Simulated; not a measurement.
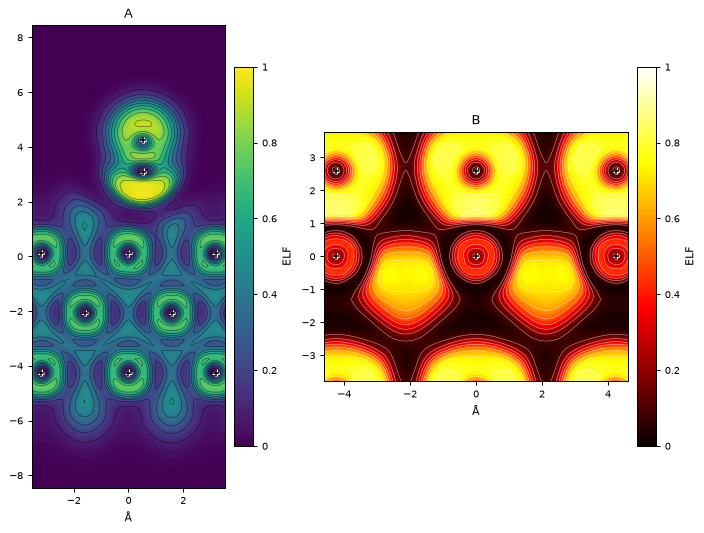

The electron localisation function of 2 systems, each on a plane through atoms (crosses mark nuclei in the plane).

The calculation used DFT PBE, scalar-relativistic, plane waves, PAW.

System 1: W₁₂CO (slab), the (11̄0) plane of the calculation cell, a cut from vacuum to vacuum. Not relaxed (largest force 1.2 eV/Å).

System 2: MgSe, the (100) plane of the conventional cell. Space group P6₃mc; a cell that goes back to a database of computed crystals (as listed there, or changed since), not necessarily the ambient phase.

```yaml
crystal:
  lattice:
    - [4.25562, 0.00000, 0.00000]
    - [-2.12781, 3.68547, 0.00000]
    - [0.00000, 0.00000, 6.86482]
  atoms:
    - { symbol: Mg, position: [0.66667, 0.33333, 0.49810] }
    - { symbol: Mg, position: [0.33333, 0.66667, 0.99810] }
    - { symbol: Se, position: [0.66667, 0.33333, 0.87690] }
    - { symbol: Se, position: [0.33333, 0.66667, 0.37690] }
```

Q: Which map belongs to which system?

A: Panel A is system 1, W₁₂CO: the plane holds W, C and O. C–O (1.15 Å): the ELF peaks at about 0.85 between the atoms. Panel B is system 2, MgSe: the plane holds Mg and Se. Mg–Se (2.60 Å): the ELF peaks at about 0.85 in the valence shell of Se, 1.2 Å from its nucleus, and falls to about 0.05 next to Mg: a closed-shell, largely ionic contact.

Wall times: PBE single point (14 atoms), 27 s on 4 threads; PBE cell relaxation (4 atoms), 29 s on one thread. They ran on Arm Neoverse V1. Launch command of the longer: `dft run input.yaml --threads 1 --pin off --max-ram 2048MiB --backend cpu --events-out ev --progress --plain --runs-dir out`. This isn't a like-for-like benchmark. The hosts were shared, so the times are rough. The program was a development build.
